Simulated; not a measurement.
# AlNi3: what the fields show

```
CELL_PARAMETERS angstrom
5.60378 0.00000 0.00000
0.00000 5.60378 0.00000
0.00000 0.00000 5.60378
ATOMIC_POSITIONS crystal
Ni 0.75000 0.25000 0.25000
Ni 0.25000 0.75000 0.25000
Ni 0.25000 0.25000 0.75000
Ni 0.75000 0.75000 0.75000
Ni 0.00000 0.00000 0.00000
Ni 0.50000 0.50000 0.00000
Ni 0.50000 0.00000 0.50000
Ni 0.00000 0.50000 0.50000
Ni 0.25000 0.25000 0.25000
Ni 0.75000 0.75000 0.25000
Ni 0.75000 0.25000 0.75000
Ni 0.25000 0.75000 0.75000
Al 0.50000 0.00000 0.00000
Al 0.00000 0.50000 0.00000
Al 0.00000 0.00000 0.50000
Al 0.50000 0.50000 0.50000
```

Space group Fm-3m; a cell that goes back to a database of computed crystals (as listed there, or changed since), not necessarily the ambient phase; computed pressure about 6 GPa in this cell; spin-polarised.

Theory: Kohn-Sham DFT of a periodic cell, PBEsol, built-in PAW.

Core electrons are frozen (PAW), and the valence fields are smoothed inside the atomic spheres.

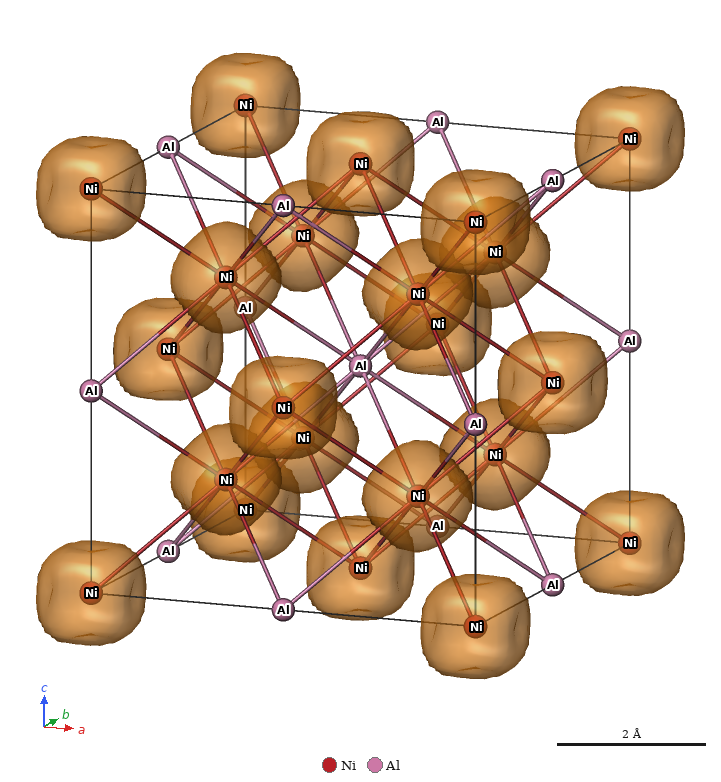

Figure 1. Isosurface of the magnetisation density (up minus down) at +0.1 e/Å³ (orange), seen slightly off an axis. Sticks mark near contacts.

Q: Which atoms carry the moments, and with what signs?

A: The largest spin moments sit on Ni: +1.0 μB (×4) and +0.9 μB (×8) in one cell of 16 atoms, with smaller moments on Al (up to +0.07 μB): parallel main moments (a ferromagnetic arrangement) in this solution. The cell of the calculation (4 atoms) carries 3.0 μB of net spin moment.

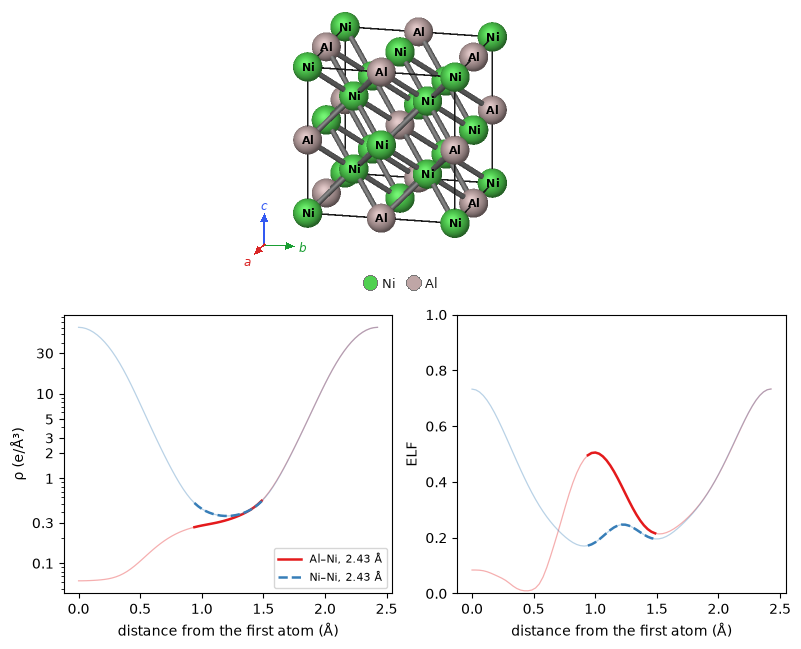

Figure 2. Valence charge density (pseudo) and ELF along straight lines between neighbouring atoms. Thin, pale parts lie inside the atomic spheres. The structure is drawn too.

Q: What can be read from the curves?

A: Al–Ni (2.43 Å): ρ at the midpoint is about 0.33 e/Å³; the ELF is about 0.40 at the midpoint.
Ni–Ni (2.43 Å): ρ at the midpoint is about 0.36 e/Å³; the ELF is about 0.25 at the midpoint: no localised pair shows between them.

Q: Metal or insulator at this level of theory?

A: It is metallic or semimetallic at this level of theory: no gap opens.

Run time: the PBEsol single point behind this (4 atoms in its input) took 2.8 s (wall time) on 2 threads of Arm Neoverse V2, with a peak memory of 0.33 GiB. Launch command: `dft run input.yaml --threads 2 --pin off --max-ram 5632MiB --backend cpu --events-out ev --progress --plain --runs-dir out`. The host was shared, so the time is rough. The program was a development build.
